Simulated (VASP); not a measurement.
# Electronic-structure run of ZnSe (part 2 of 2)

Continued. System: ZnSe (F-43m, 2 atoms in the cell). Method: Kohn-Sham DFT of a periodic cell, PBE, VASP PAW PBE potentials, recommended, no spin polarisation (VASP 6.6.1); cutoff 520 eV, 10×10×10 k-mesh, Gaussian smearing of 0.02 eV. The structure derives from an entry of the Crystallography Open Database.

Geometry of the input (Å; fractional positions):
```
0.0000  2.8699  2.8699
2.8699  0.0000  2.8699
2.8699  2.8699  0.0000
Zn 0.0000  0.0000  0.0000
Se 0.2500  0.2500  0.2500
```

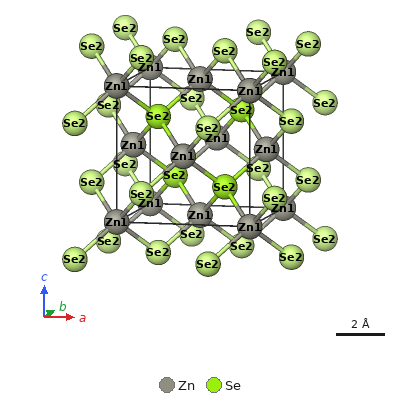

The structure (ball-and-stick view of the cell 4 times as large as that of the calculation, set on its symmetry axes, seen slightly off an axis; neighbours outside the cell are drawn fainter; atoms are numbered from 1 in the order of the input). An atom can appear more than once, as a periodic image.

Parts of OUTCAR, continued
```
   k-points           NKPTS =     47   k-points in BZ     NKDIM =     47   number of bands    NBANDS=     16
   number of dos      NEDOS =    301   number of ions     NIONS =      2
   total plane-waves  NPLWV =  27000
   dimension x,y,z NGX =    30 NGY =   30 NGZ =   30
   dimension x,y,z NGXF=    60 NGYF=   60 NGZF=   60
   ions per type =               1   1
   NGX,Y,Z   is equivalent  to a cutoff of  12.29, 12.29, 12.29 a.u.
   NGXF,Y,Z  is equivalent  to a cutoff of  24.58, 24.58, 24.58 a.u.
 SYSTEM =  ZnSe
   PREC   = accura    normal or accurate (medium, high low for compatibility)
   ISTART =      0    job   : 0-new  1-cont  2-samecut
   ICHARG =      2    charge: 1-file 2-atom 10-const
   ISPIN  =      1    spin polarized calculation?
   LNONCOLLINEAR =      F non collinear calculations
   LSORBIT =      F    spin-orbit coupling
   LASPH  =      T    aspherical Exc in radial PAW
   ENCUT  =  520.0 eV  38.22 Ry    6.18 a.u.   7.55  7.55  7.55*2*pi/ulx,y,z
   NELM   =     80;   NELMIN=  2; NELMDL= -5     # of ELM steps
   EDIFF  = 0.1E-06   stopping-criterion for ELM
   LREAL  =      F    real-space projection
   EDIFFG = 0.1E-05   stopping-criterion for IOM
   NSW    =      0    number of steps for IOM
   IBRION =     -1    ionic relax: 0-MD 1-quasi-New 2-CG
   NFREE  =      0    steps in history (QN), initial steepest desc. (CG)
   ISIF   =      2    stress and relaxation
   ISYM   =      2    0-nonsym 1-usesym 2-fastsym
   POTIM  = 0.5000    time-step for ionic-motion
   TEBEG  =    0.0;   TEEND  =   0.0 temperature during run
   PSTRESS=    0.0 pullay stress
   NELECT =      18.0000    total number of electrons
   NUPDOWN=      -1.0000    fix difference up-down
   EMIN   =  10.00;   EMAX   =-10.00  energy-range for DOS
   EFERMI =   0.00;   METHOD = LEGACY
   ISMEAR =     0;   SIGMA  =   0.02  broadening in eV -4-tet -1-fermi 0-gaus
   EFERMI_NEDOS =   21; number of points for ismear=-14 and -15
   IALGO  =     68    algorithm
   IMIX   =      4    mixing-type and parameters
     AMIX     =   0.20;   BMIX     =  1.00
     AMIX_MAG =   0.80;   BMIX_MAG =  1.00
  volume/ion in A,a.u.               =      23.64       159.52
  Fermi-wavevector in a.u.,A,eV,Ry     =   1.186538  2.242231 19.155253  1.407871
  Thomas-Fermi vector in A             =   2.322708
   LORBIT       =      0    0 simple, 1 ext, 2 COOP (PROOUT), +10 PAW based schemes
   GGA     = PE    functional components
   LHFCALC =     F    Hartree Fock is set to
   AEXX    =    0.0000 exact exchange contribution
   IVDW    =     0    specifies the selected vdW correction
   LEPSILON=     F    determine dielectric tensor
   LRPA    =     F    only Hartree local field effects (RPA)
 non-spin polarized calculation
 RMM-DIIS sequential band-by-band and
 Gauss-broadening in eV      SIGMA  =   0.02
  energy-cutoff  :      520.00
  volume of cell :       47.28
 maximum number of plane-waves:      1295
   NGX = 15   NGY = 15   NGZ = 15

 number of electron      18.0000016 magnetization

 Free energy of the ion-electron system (eV)
  ---------------------------------------------------
  ext. energy  EPLUGINS =         0.00000000
  ---------------------------------------------------
  free energy    TOTEN  =        -6.03320382 eV

  energy without entropy =       -6.03320382  energy(sigma->0) =       -6.03320382

 E-fermi :   1.4306     XC(G=0):  -9.1493     alpha+bet : -6.9362

 val. band max:        1.2940228657   @ k =   0.0000   0.0000   0.0000
 cond. band min:       2.4333055899   @ k =   0.0000   0.0000   0.0000
 fundamental gap:      1.1392827243
 Fermi energy:         1.4306492673

 k-point     1 :       0.0000    0.0000    0.0000
  band No.  band energies     occupation
      1     -11.7286      2.00000
      2      -5.1202      2.00000
      3      -5.1202      2.00000
      4      -5.1202      2.00000
      5      -4.7840      2.00000
      6      -4.7840      2.00000
      7       1.2940      2.00000
      8       1.2940      2.00000
      9       1.2940      2.00000
     10       2.4333      0.00000
     11       7.1047      0.00000
     12       7.1047      0.00000
     13       7.1047      0.00000
     14      11.0757      0.00000
     15      12.6748      0.00000
     16      12.6748      0.00000

 k-point     2 :       0.1000    0.0000    0.0000
  band No.  band energies     occupation
      1     -11.6681      2.00000
      2      -5.1151      2.00000
      3      -5.1107      2.00000
      4      -5.1107      2.00000
      5      -4.7849      2.00000
      6      -4.7849      2.00000
      7       0.3351      2.00000
      8       1.2005      2.00000
      9       1.2005      2.00000
     10       3.2107      0.00000
     11       7.0170      0.00000
     12       7.2669      0.00000
     13       7.2669      0.00000
     14      11.6855      0.00000
     15      12.0933      0.00000
     16      12.0933      0.00000

 k-point     3 :       0.2000    0.0000    0.0000
  band No.  band energies     occupation
      1     -11.5023      2.00000
      2      -5.0872      2.00000
      3      -5.0872      2.00000
      4      -5.0865      2.00000
      5      -4.7852      2.00000
      6      -4.7852      2.00000
      7      -1.0131      2.00000
      8       0.9756      2.00000
      9       0.9756      2.00000
     10       3.8561      0.00000
     11       7.3129      0.00000
     12       7.5947      0.00000
     13       7.5947      0.00000
     14      11.6328      0.00000
     15      11.6328      0.00000
     16      12.1628      0.00000

 k-point     4 :       0.3000    0.0000    0.0000
  band No.  band energies     occupation
      1     -11.2800      2.00000
      2      -5.0617      2.00000
      3      -5.0617      2.00000
      4      -4.9981      2.00000
      5      -4.7807      2.00000
      6      -4.7807      2.00000
      7      -2.2553      2.00000
      8       0.7282      2.00000
      9       0.7282      2.00000
     10       3.9283      0.00000
     11       7.7618      0.00000
     12       7.7618      0.00000
     13       8.3228      0.00000
     14      11.7329      0.00000
     15      11.9673      0.00000
     16      11.9673      0.00000

 k-point     5 :       0.4000    0.0000    0.0000
  band No.  band energies     occupation
      1     -11.0830      2.00000
      2      -5.0451      2.00000
      3      -5.0451      2.00000
      4      -4.8110      2.00000
      5      -4.7721      2.00000
      6      -4.7721      2.00000
      7      -3.2371      2.00000
      8       0.5463      2.00000
      9       0.5463      2.00000
     10       3.8221      0.00000
     11       7.7224      0.00000
     12       7.7224      0.00000
     13       9.3939      0.00000
     14      11.7091      0.00000
     15      13.0842      0.00000
     16      13.0842      0.00000

 [... the levels of 18 k-points are left out ...]

 k-point    24 :       0.4000    0.3000    0.0000
  band No.  band energies     occupation
      1     -10.9728      2.00000
      2      -5.0748      2.00000
      3      -4.9529      2.00000
      4      -4.9420      2.00000
      5      -4.7526      2.00000
      6      -4.7511      2.00000
      7      -2.6033      2.00000
      8      -0.5726      2.00000
      9      -0.3630      2.00000
     10       4.8898      0.00000
     11       5.3999      0.00000
     12       9.4289      0.00000
     13      10.3587      0.00000
     14      11.4673      0.00000
     15      14.4652      0.00000
     16      15.7541      0.00000

 [... further k-points ...]

------------------------ aborting loop because EDIFF is reached ----------------------------------------

  FORCE on cell =-STRESS in cart. coord.  units (eV):
  Direction    XX          YY          ZZ          XY          YZ          ZX
  --------------------------------------------------------------------------------------
  -------------------------------------------------------------------------------------
  Total       -0.0058680     -0.0058680     -0.0058680     -0.0000000      0.0000000      0.0000000
  in kB       -0.1988608     -0.1988608     -0.1988608     -0.0000000      0.0000000      0.0000000
  external PRESSURE =      -0.1988608 kB  Pullay stress =       0.0000000 kB

 VOLUME and BASIS-vectors are now :
 -----------------------------------------------------------------------------
  energy-cutoff  :      520.00
  volume of cell :       47.28
      direct lattice vectors                 reciprocal lattice vectors
     0.000000000  2.869949001  2.869949001    -0.174219124  0.174219124  0.174219124
     2.869949001  0.000000000  2.869949001     0.174219124 -0.174219124  0.174219124
     2.869949001  2.869949001  0.000000000     0.174219124  0.174219124 -0.174219124

 POSITION                                       TOTAL-FORCE (eV/Angst)
 -----------------------------------------------------------------------------------
      0.00000      0.00000      0.00000        -0.000000     -0.000000     -0.000000
      1.43497      1.43497      1.43497         0.000000      0.000000      0.000000
 -----------------------------------------------------------------------------------
    total drift:                               -0.000001     -0.000001     -0.000001

  FREE ENERGIE OF THE ION-ELECTRON SYSTEM (eV)
  ---------------------------------------------------
  free  energy   TOTEN  =        -6.0332038208 eV

  energy  without entropy=       -6.0332038208  energy(sigma->0) =       -6.03320382
```

CONTCAR
```
ZnSe
   1.00000000000000
     0.0000000000000000    2.8699490005000001    2.8699490005000001
     2.8699490005000001    0.0000000000000000    2.8699490005000001
     2.8699490005000001    2.8699490005000001    0.0000000000000000
  Zn              Se
     1     1
Direct
     0.0000000000000000    0.0000000000000000    0.0000000000000000
     0.2500000000000000    0.2500000000000000    0.2500000000000000

  0.00000000E+00  0.00000000E+00  0.00000000E+00
  0.00000000E+00  0.00000000E+00  0.00000000E+00
```

Key numbers

```json
{"quantity": "outcome", "value": "converged"}
{"quantity": "space group (tolerance 0.01 Å)", "value": "F-43m (216)"}
{"quantity": "electrons treated", "value": "18"}
{"quantity": "free energy", "value": "−6.0332 eV"}
{"quantity": "gap on the k-point mesh", "value": "1.14 eV"}
{"quantity": "gap on the band path", "value": "1.14 eV"}
{"quantity": "pressure", "value": "−0.02 GPa"}
{"quantity": "largest force (length of the vector)", "value": "under 0.001 eV/Å"}
{"quantity": "wall time", "value": "98 s"}
{"quantity": "peak memory", "value": "0.2 GiB"}
```

Hardware used: one MPI rank of Intel Xeon Platinum 8488C (Sapphire Rapids). The host was shared with other jobs.
